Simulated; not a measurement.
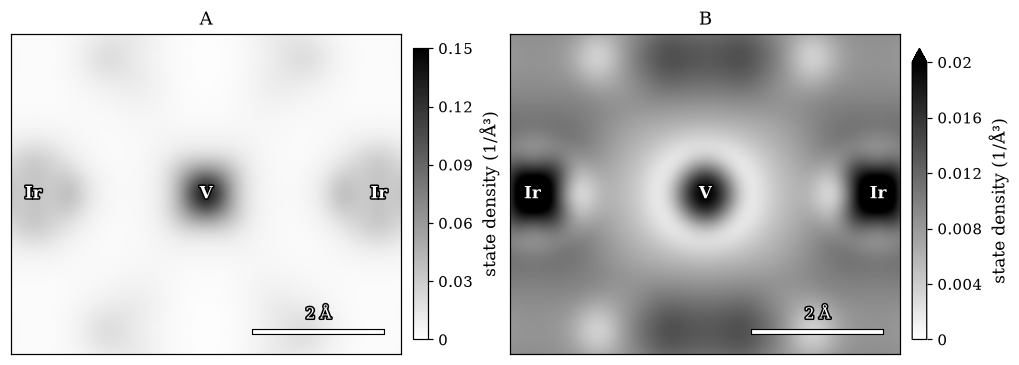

VIr$_{3}$: densities of the states in two energy windows, on the (100) plane of the conventional cell.

Space group P6_3/mmc; the calculation finds a residual pressure of about −6 GPa at this fixed cell; computed without spin polarisation. Spin-orbit coupling, left out here, splits and shifts the levels of such heavy elements, by tenths of an eV up to several eV. The cell comes from a database of computed structures, not from a measurement.

Theory: DFT PBEsol, scalar-relativistic, plane waves, PAW.

Core electrons are frozen (PAW), so the fields are smoothed inside the atomic spheres.

```
CELL_PARAMETERS angstrom
5.43435 0.00000 0.00000
-2.71717 4.70629 0.00000
0.00000 0.00000 4.33422
ATOMIC_POSITIONS crystal
V 0.33333 0.66667 0.75000
V 0.66667 0.33333 0.25000
Ir 0.16743 0.33485 0.25000
Ir 0.66515 0.83257 0.25000
Ir 0.16743 0.83257 0.25000
Ir 0.83257 0.66515 0.75000
Ir 0.33485 0.16743 0.75000
Ir 0.83257 0.16743 0.75000
```

The windows, about the Fermi level, are −10.2 to −6.8 eV and −1.2 to 0.0 eV. Which panel shows which?

Panel A: −1.2 to 0.0 eV, the filled states just under the Fermi level, mainly Ir 5d (70 %) and V 3d (25 %).
Panel B: −10.2 to −6.8 eV, the lower third of the occupied valence band, mainly Ir 6s (50 %), Ir 5d (35 %) and V 4s (10 %).
The characters are Löwdin shares on a minimal set of atomic orbitals.

The run took 39 s on 2 threads of Arm Neoverse N1, on a shared host, peak memory 0.67 GiB.
